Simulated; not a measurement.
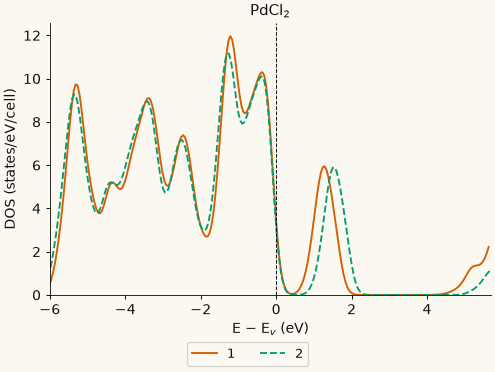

Total densities of states of PdCl$_{2}$, space group P2/m, 6 atoms in the cell, uniaxial (x) strain +4.3%, by two methods on the same cell. The curves are built from the levels of the k mesh with Gaussians 0.4 eV wide, which also blur the band edges. Each is counted from its own valence-band top.

Question: Which curve is which? The methods: PBE, r2SCAN.

Answer: 1 is PBE; 2 is r2SCAN. PBE gives a gap of 0.78 eV and r2SCAN gives a gap of 1.05 eV.

Settings. PBE: DFT, PBE, plane waves, PAW, no spin polarisation, 8×8×2 k mesh, 420 eV cutoff, Fermi-Dirac smearing of 0.02 eV. r2SCAN: DFT, r2SCAN, plane waves, PAW, no spin polarisation, 8×8×2 k mesh, 500 eV cutoff.

Timing: of two timed runs behind this (inputs of 6 atoms), the shorter needed 5.3 s of wall time and the longer 14 s, on 4 threads of Arm Neoverse V1. The hosts were shared, so the times are rough. The program was a development build.
